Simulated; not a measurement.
# TiN: single-point calculation

System: TiN (Fm-3m, 2 atoms in the cell).
Method: DFT PBEsol, scalar-relativistic, plane waves, PAW, no spin polarisation.

The structure derives from an entry of the Crystallography Open Database. It belongs to a series of runs on one base structure; here: volume × 1.06.

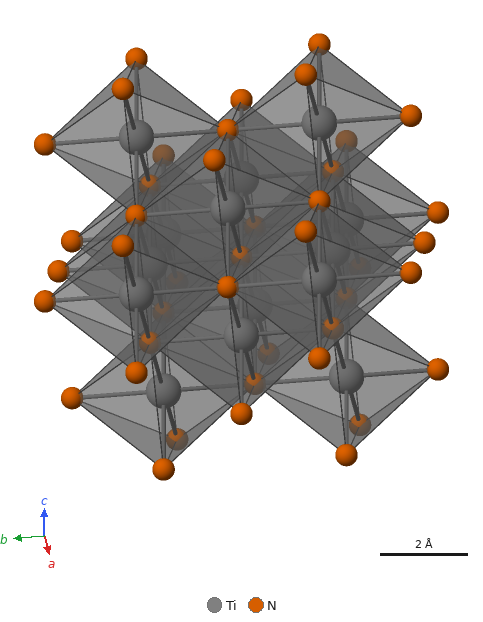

The structure (polyhedral view of the cell 4 times as large as that of the calculation, set on its symmetry axes, seen at an oblique angle; polyhedra are completed across the faces of the cell).

## The input
```yaml
crystal:
  lattice:
    - [0.0, 2.1431918604, 2.1431918604]
    - [2.1431918604, 0.0, 2.1431918604]
    - [2.1431918604, 2.1431918604, 0.0]
  atoms:
    - { symbol: Ti, position: [0.0, 0.0, 0.0] }
    - { symbol: "N", position: [0.5, 0.5, 0.5] }
basis:
  ecutwfc: 420
kpoints:
  mp_grid: { grid: [18, 18, 18] }
hamiltonian:
  xc: pbesol
scf:
  occupations: { method: gaussian, width: 0.1 }
output:
  forces: true
  stress: true
  eigenvalues: true
  write_density: true
  write_potential: true
  elf: true
  volumetric_format: npy
```

Run as:
```bash
dft run input.yaml --threads 1 --pin off --max-ram 2560MiB --backend cpu --events-out ev --progress --plain --runs-dir out
```

## Output
```
Engine: dft, x86_64-unknown-linux-gnu
Pseudopotentials: kind: paw
Pseudopotential: Ti, paw, valence charge 12, recommended cutoff 420 eV (normal), Ti.paw
Pseudopotential: N, paw, valence charge 5, recommended cutoff 420 eV (normal), N.paw
Functional definition: PBEsol
  exchange = pbesol_x
  correlation = pbesol_c
Crystal: 2 atoms, lattice volume = 19.689 Å³
Basis set: ecut = 420 eV, 387 PW (Γ), exchange–correlation on 48×48×48 points (8 copies of the dense FFT grid, shifted against one another)
Bands: 13, of which v1, the nominal top of the filled ones, is band 9 counted from 1 (8 counted from 0)
Symmetry: 48 space group operations
Space group: Fm-3m (ITA 225), of the structure as read, at distance tolerance 2.7e-5 Å
k-points: 195 of 5832
Non-local potential: Ti, projectors of the file, l = 0: 3, l = 1: 2, l = 2: 3, l = 3: 1
Non-local potential: N, projectors of the file, l = 0: 2, l = 1: 2, l = 2: 1
PAW form: soft (Blöchl's): semilocal exchange-correlation on the pseudo side does not see the compensation charge
PAW frozen core: Ti, regenerated for the run's functional, and the local potential with it (the file was generated under x = pbe(κ = 0.804, μ = 0.2195149727645171), c = pbe(β = 0.06672455060314922))
PAW frozen core: N, regenerated for the run's functional, and the local potential with it (the file was generated under x = pbe(κ = 0.804, μ = 0.2195149727645171), c = pbe(β = 0.06672455060314922))
PAW one-centre angular grid: Ti, 590 points (default); XC on 64 Gauss nodes
PAW one-centre angular grid: N, 110 points (default); XC on 64 Gauss nodes
Initial density: superposition of atomic densities (neutral atoms: chi_scale 0, normalization atom), corrected by the library's trained network
Initial wavefunctions: pseudopotential atomic-orbital guess
Functional: x = pbesol(κ = 0.804, μ = 0.12345679012345678), c = pbesol(β = 0.046)
SCF iter   1: F=—  HF=-2856.177948 eV  |F-HF|=—  |Δ(HF+E_count)|=         —  Δρ=1.36e-2  dr2=3.52e-2  ethr=1.77e-3  ⟨swp⟩=4.4  Hψ=12296  notcnv=0
preconditioner: auto → none  [metal: Δε(μ)=0.044 eV  Ē_g=9.346 eV  σ=0.100 eV  W_gap=0.24  n_scr=8 (ndim 8)  ℏωp=25.1 eV  f_vac=0.000  D(μ)=0.86/eV (n_scr^D=8)  sad-step TF]
SCF iter   2: F=—  HF=-2856.171400 eV  |F-HF|=—  |Δ(HF+E_count)|=   6.55e-3  Δρ=7.56e-3  dr2=1.27e-2  ethr=2.07e-4  ⟨swp⟩=2.0  Hψ=4853  notcnv=0  defer=66
SCF iter   3: F=—  HF=-2856.168797 eV  |F-HF|=—  |Δ(HF+E_count)|=   2.60e-3  Δρ=1.06e-3  dr2=2.81e-4  ethr=7.48e-5  ⟨swp⟩=2.0  Hψ=2957  notcnv=0  defer=66
SCF iter   4: F=—  HF=-2856.168752 eV  |F-HF|=—  |Δ(HF+E_count)|=   4.58e-5  Δρ=9.55e-5  dr2=1.25e-6  ethr=1.65e-6  ⟨swp⟩=2.0  Hψ=2953  notcnv=0  defer=66
SCF iter   5: F=—  HF=-2856.168754 eV  |F-HF|=—  |Δ(HF+E_count)|=   2.02e-6  Δρ=9.64e-6  dr2=1.29e-8  ethr=7.34e-9  ⟨swp⟩=2.1  Hψ=3245  notcnv=0  defer=66
SCF iter   6: F=-2856.168754 eV  HF=-2856.168754 eV  |F-HF|=2.83e-10  |Δ(HF+E_count)|=  4.20e-10  Δρ=1.65e-6  dr2=3.86e-10  ethr=7.60e-11  ⟨swp⟩=5.7  Hψ=13169  notcnv=0
SCF 1 converged in 6 iterations: F = -2856.168754 eV  dr2 = 3.86e-10
  greatest PAW one-centre occupation: 0.999 electrons in one spin orbital (limit 2), on the Ti atom at site 0 (counted from 0), in its partial waves of l = 0
```

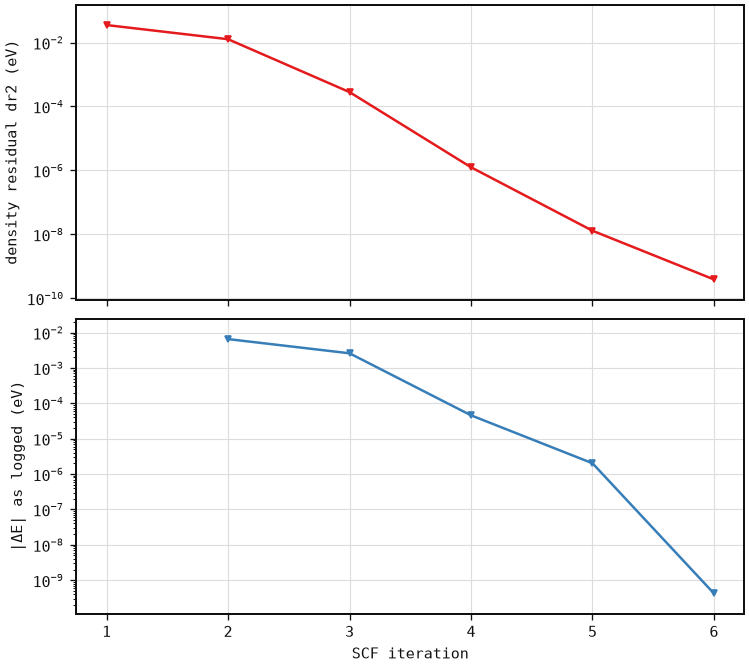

Convergence of the self-consistent field: density residual dr2 and size of the energy change against the SCF iteration. The residual falls at every step.

```
SCF converged after 6 iterations
Free energy (F): -2856.168754 eV
Harris-Foulkes:  -2856.168754 eV  (|F-HF|=2.83e-10)
Internal energy: -2856.164354 eV  (E = F + TS)
E sigma→0 (E₀):  -2856.166554 eV
Entropy (-TS):   -0.004399 eV (-2.200 meV/atom)
Fermi energy:    16.393430 eV
--- Per-component energies (eV) ---
  E_band       = -102.308736
  E_kinetic    = 403.546882
  E_local      = -808.393678  (includes V_loc(G=0)·N_el)
  E_nonlocal   = 52.444032
  E_hartree    = 318.833374
  E_xc         = -157.849935
  E_vxc        = -199.741854  (∫ρ·V_xc dr)
  E_paw        = -1143.763550  (= ΣΔE_a)
  E_vpaw       = -187.831588  (= ΣTr[D̂ρ^β])
  E_aug_tail   = 0.000165  (compensation charges beyond the density's cutoff)
  E_ewald      = -1521.149127
  E_core_change = 0.167483  (= ΣΔE_core)
  E_smearing   = -0.004399  (= −TS)
  E_closure    = -0.000000  (closes the sum)
  Σ components = -2856.168754   (vs F -2856.168754, Δ=0.00e0)
--- Forces (eV/Å), atoms counted from 1 ---
  atom   1  Ti    -0.00000000     0.00000000    -0.00000000
  atom   2  N      0.00000000    -0.00000000     0.00000000
  max |Σ_I F_I| component: 5.78e-30 eV/Å
--- Stress (GPa, compression-positive) ---
      -15.448170      -0.000000       0.000000
        0.000000     -15.448170      -0.000000
       -0.000000       0.000000     -15.448170
  P = ⅓ Tr σ = -15.4482 GPa (-154.482 kbar)
--- Band table (eV; the first three rows and the last of 195) ---
  k-point 0: bands = ["-41.2272", "-17.3358", "-17.3358", "-17.3358", "-0.4718", "14.4119", "14.4119", "14.4119", "15.7970", "15.7970", "15.7970", "16.9487", "16.9487"]
  k-point 1: bands = ["-41.2246", "-17.3544", "-17.3374", "-17.3374", "-0.4134", "14.0505", "14.1478", "14.1478", "15.8894", "15.8894", "15.9835", "17.2183", "17.2183"]
  k-point 2: bands = ["-41.2171", "-17.4077", "-17.3419", "-17.3419", "-0.2427", "13.2760", "13.5974", "13.5974", "16.0849", "16.0849", "16.2925", "17.8582", "17.8582"]
  k-point 194: bands = ["-41.1121", "-17.7024", "-17.6500", "-17.5420", "1.3694", "10.8994", "11.1383", "11.2072", "16.8938", "17.6347", "18.7060", "19.3483", "20.1072"]
```

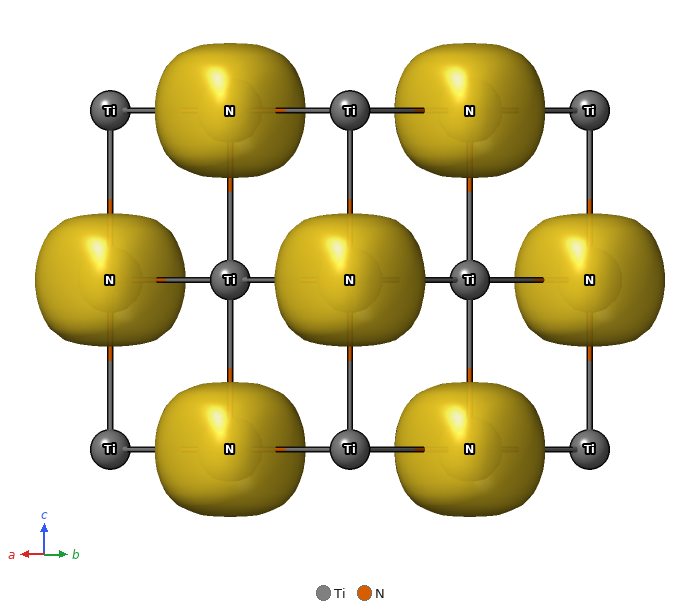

Isosurface of the ELF at 0.65 (yellow), seen along [110]. Only the valence region is drawn (cores and ρ < 0.01 e/Å³ removed). Sticks mark near contacts. The outline is the cell set on symmetry axes. Profiles from the grid: Ti–N (2.14 Å): the ELF is about 0.20 at the midpoint; no shared pair; the contact is polar. The fields are those of the smooth PAW valence density.

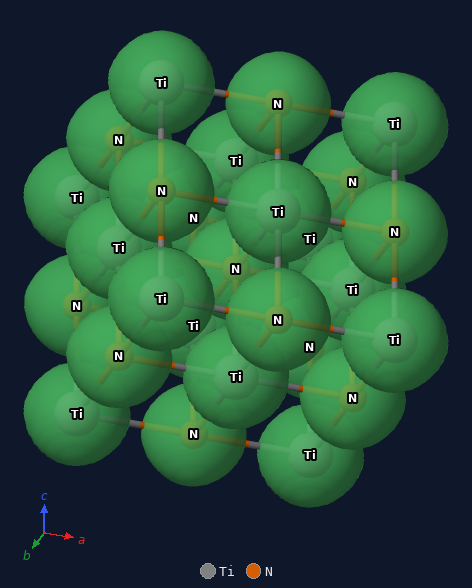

Isosurface of the valence pseudo-density at 0.6 e/Å³ (green), seen at an oblique angle. Sticks mark near contacts. The outline is the cell set on symmetry axes. At this value the density breaks into separate islands; it holds about 75 % of the electrons treated as valence (semicore included). It is pinched off along the Ti–N (2.14 Å) contacts. On the grid the lowest density along these lines, outside the cores, is 0.49 e/Å³ (Ti–N, 2.14 Å).

## Key numbers

```csv
quantity,value
outcome,converged
space group (tolerance 0.01 Å),Fm-3m (225)
electrons treated,17
free energy,−2856.1688 eV
Fermi energy,16.393 eV
gap on the k-point mesh,none (metallic)
pressure,−15.45 GPa
largest force (length of the vector),under 0.001 eV/Å
hardware,"1 thread of Intel Xeon @ 2.50GHz (Skylake/Cascade Lake), 192 GiB of memory available, shared host"
wall time,6.2 s
peak memory,0.4 GiB
```

## Notes

The cell holds an odd number of electrons but the run has no spin polarisation. The cell is under a tension of 15.4 GPa at this level, so it is not at its volume of zero pressure.
